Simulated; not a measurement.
## A series of single points on TiOs

System: TiOs (Pm-3m, 2 atoms in the cell).
Method: DFT, PBEsol, PAW with the program's default frozen-core files, scalar-relativistic; elastic constants from stresses of strained cells, no spin polarisation.

The 7 runs differ only in the geometry, by an even scaling of the cell at fixed fractional positions. The structure derives from an entry of the Crystallography Open Database.

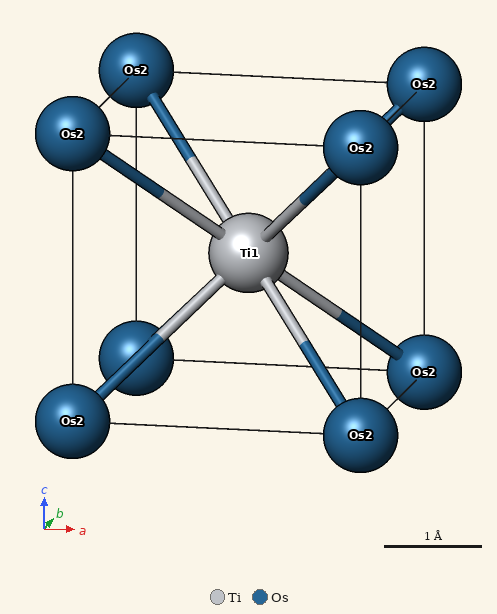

Figure 1. The structure of run 4 (ball-and-stick view of the cell of the calculation, seen slightly off an axis; atoms are numbered from 1 in the order of the input).

### Input of run 4
```yaml
crystal:
  lattice:
    - [3.04691443238, 0.0, 0.0]
    - [0.0, 3.04691443238, 0.0]
    - [0.0, 0.0, 3.04691443238]
  atoms:
    - { symbol: Ti, position: [0.5, 0.5, 0.5] }
    - { symbol: Os, position: [0.0, 0.0, 0.0] }
kpoints:
  mp_grid: { grid: [16, 16, 16] }
scf:
  occupations: { method: fermi_dirac, width: 0.1 }
hamiltonian:
  xc: pbesol
  pseudopotentials: { kind: paw }
elastic:
  mode: relaxed_ion
  stencil: two_point
  amplitude: 0.005
```

Command:
```bash
dft run input.yaml --threads 1 --pin off --max-ram 3072MiB --backend cpu --events-out ev --progress --plain --runs-dir out
```

Lattice vectors (Å) and fractional positions of run 4:
```
   3.046914    0.000000    0.000000
   0.000000    3.046914    0.000000
   0.000000    0.000000    3.046914
Ti  0.500000  0.500000  0.500000
Os  0.000000  0.000000  0.000000
```

Run 2 differs from it as follows:
```diff
-    - [3.04691443238, 0.0, 0.0]
-    - [0.0, 3.04691443238, 0.0]
-    - [0.0, 0.0, 3.04691443238]
+    - [3.02635299796, 0.0, 0.0]
+    - [0.0, 3.02635299796, 0.0]
+    - [0.0, 0.0, 3.02635299796]
```

### Results, with one run withheld

```tsv
run	volume per atom (Å³)	free energy per atom, from the lowest run given (meV)	pressure (GPa)
1	13.642	31.77	15.02
2	13.859	?	?
3	13.997	7.60	7.02
4	14.143	2.56	4.00
5	14.247	0.64	1.97
6	14.298	0.17	0.99
7	14.351	0.00	0.01
```

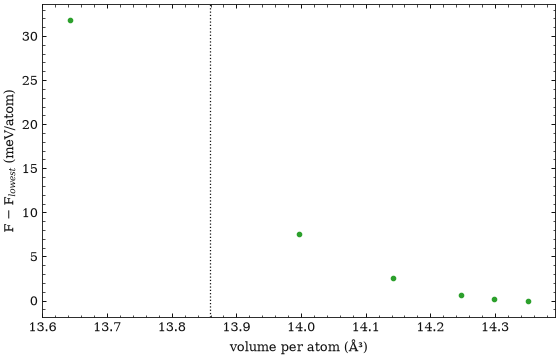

Figure 2. Free energy per atom of the runs given; the dotted line marks run 2.

Estimate the energy of run 2 from the others.

A cubic polynomial in V^(−2/3) (the Birch–Murnaghan form), fitted to the 6 runs given, misses them by at most 0.01 meV per atom. With x = V^(−2/3) − 0.17126 Å⁻², it reads F = 3.4794 + 3622.5 x + 9.4203e+05 x² − 1.2777e+06 x³ (meV per atom). At run 2 it gives 14.92 meV per atom, and the run itself gives 14.91. The slope of the fit gives a pressure −dF/dV of 10.00 GPa there, and the run prints 10.01 GPa. The fit has its minimum at 14.350 Å³ per atom, where V d²F/dV² gives 270 GPa: the bulk modulus at this level, since symmetry fixes the shape and the positions.

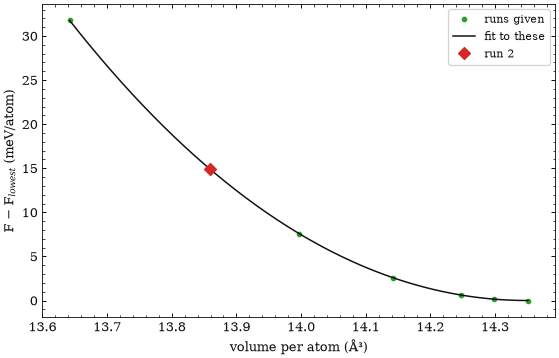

Figure 3. The fit and the withheld run.

### Output, shortened to warnings, some set-up lines, iterations and results (run 2)
```
Basis set: ecut = 420 eV, 515 PW (Γ), exchange–correlation on 48×48×48 points (8 copies of the dense FFT grid, shifted against one another)
Symmetry: 48 space group operations
k-points: 165 of 4096
Initial density: superposition of atomic densities (neutral atoms: chi_scale 0, normalization atom), corrected by the library's trained network
[...]
SCF iter   1: F=—  HF=-13726.345141 eV  |F-HF|=—  |Δ(HF+E_count)|=         —  Δρ=6.61e-3  dr2=1.13e-2  ethr=1.77e-3  ⟨swp⟩=4.2  Hψ=11694  notcnv=0
SCF iter   2: F=—  HF=-13726.343965 eV  |F-HF|=—  |Δ(HF+E_count)|=   1.18e-3  Δρ=3.67e-3  dr2=4.07e-3  ethr=4.04e-5  ⟨swp⟩=1.5  Hψ=4408  notcnv=0
SCF iter   3: F=—  HF=-13726.343393 eV  |F-HF|=—  |Δ(HF+E_count)|=   5.71e-4  Δρ=3.62e-4  dr2=3.21e-5  ethr=1.45e-5  ⟨swp⟩=2.0  Hψ=3484  notcnv=0
SCF iter   4: F=—  HF=-13726.343386 eV  |F-HF|=—  |Δ(HF+E_count)|=   7.23e-6  Δρ=9.28e-5  dr2=1.70e-6  ethr=1.15e-7  ⟨swp⟩=2.0  Hψ=5117  notcnv=0
SCF iter   5: F=—  HF=-13726.343390 eV  |F-HF|=—  |Δ(HF+E_count)|=   4.21e-6  Δρ=2.30e-5  dr2=9.76e-8  ethr=6.08e-9  ⟨swp⟩=2.2  Hψ=4588  notcnv=0
[... 29 lines ...]
SCF iter   2: F=—  HF=-13726.343072 eV  |F-HF|=—  |Δ(HF+E_count)|=   5.49e-6  Δρ=3.05e-5  dr2=6.83e-9  ethr=1.29e-10  ⟨swp⟩=2.3  Hψ=15629  notcnv=0
SCF iter   3: F=—  HF=-13726.343072 eV  |F-HF|=—  |Δ(HF+E_count)|=   5.07e-8  Δρ=4.01e-6  dr2=3.26e-10  ethr=2.44e-11  ⟨swp⟩=1.0  Hψ=11826  notcnv=0
SCF iter   4: F=—  HF=-13726.343072 eV  |F-HF|=—  |Δ(HF+E_count)|=  7.71e-10  Δρ=3.20e-7  dr2=2.50e-12  ethr=1.17e-12  ⟨swp⟩=2.1  Hψ=19449  notcnv=0
SCF iter   5: F=-13726.343072 eV  HF=-13726.343072 eV  |F-HF|=3.64e-12  |Δ(HF+E_count)|=  3.64e-12  Δρ=3.90e-8  dr2=4.92e-14  ethr=1.00e-12  ⟨swp⟩=2.6  Hψ=44233  notcnv=0
SCF 5 converged in 5 iterations: F = -13726.343072 eV  dr2 = 4.92e-14
SCF converged after 8 iterations
Free energy (F): -13726.343390 eV
Harris-Foulkes:  -13726.343390 eV  (|F-HF|=1.82e-12)
Internal energy: -13726.329056 eV  (E = F + TS)
E sigma→0 (E₀):  -13726.336223 eV
Entropy (-TS):   -0.014334 eV (-7.167 meV/atom)
Fermi energy:    21.486108 eV
--- Per-component energies (eV) ---
  E_band       = -193.493014
  E_kinetic    = 840.219945
  E_local      = -1501.449178  (includes V_loc(G=0)·N_el)
  E_nonlocal   = 9.167460
  E_hartree    = 624.864832
  E_xc         = -364.552575
  E_vxc        = -408.753048  (∫ρ·V_xc dr)
  E_paw        = -9902.335753  (= ΣΔE_a)
  E_vpaw       = -382.407892  (= ΣTr[D̂ρ^β])
  E_aug_tail   = 0.000038  (compensation charges beyond the density's cutoff)
  E_ewald      = -3432.631142
  E_core_change = 0.387317  (= ΣΔE_core)
  E_smearing   = -0.014334  (= −TS)
  E_closure    = 0.000000  (closes the sum)
  Σ components = -13726.343390   (vs F -13726.343390, Δ=0.00e0)
--- Forces (eV/Å), atoms counted from 1 ---
  atom   1  Ti     0.00000000    -0.00000000    -0.00000000
  atom   2  Os    -0.00000000     0.00000000    -0.00000000
  max |Σ_I F_I| component: 3.75e-29 eV/Å
--- Stress (GPa, compression-positive) ---
       10.010564       0.000000       0.000000
        0.000000      10.010564       0.000000
        0.000000       0.000000      10.010564
  P = ⅓ Tr σ = 10.0106 GPa (100.106 kbar)
--- Elastic constants: 2 strain directions × 2 members + reference (group order 48) ---
  dense FFT box of the reference and of every strained cell: 24×24×24
  strains applied: 11, 23; error gains: componentwise 1.00 (the most a stress slope's error grows in a printed constant), spectral 1.73 (1 for all six strains in a standard setting)
  C = ∂σ_k/∂η_j (tension-positive GPa; Voigt order 11 22 33 23 13 12):
       551.900    186.432    186.432     -0.000     -0.000     -0.000
       186.432    551.900    186.432     -0.000     -0.000     -0.000
       186.432    186.432    551.900     -0.000     -0.000     -0.000
        -0.000     -0.000     -0.000    141.565      0.000      0.000
         0.000      0.000     -0.000      0.000    141.565      0.000
         0.000     -0.000      0.000      0.000      0.000    141.565
  reference stress σ⁰ (GPa):    -10.011    -10.011    -10.011     -0.000     -0.000     -0.000
  C* (energy form; C + prestress term) asymmetry max|C*_kj − C*_jk| = 8.527e-14 GPa — a small one proves nothing (zero by symmetry where the batch's group is 432, −43m or m−3m); a large one is finite-difference/SCF noise where every solve meets its electron count
  moduli (Voigt/Reuss/Hill, GPa): K = 308.25/308.25/308.25   G = 158.03/155.59/156.81   E = 402.22   ν = 0.283
  mechanically stable: yes (min eigenvalue of sym C = 141.57 GPa)
[...]
```

Notes: Spin–orbit coupling is left out, which matters for Os.

Run times: 7 timed runs behind this (PBEsol elastic-constant; inputs of 2 atoms) needed 42 to 48 s of wall time each (median 44 s), on one thread of Intel Xeon Platinum 8488C (Sapphire Rapids). The hosts were shared, and the program was a development build.
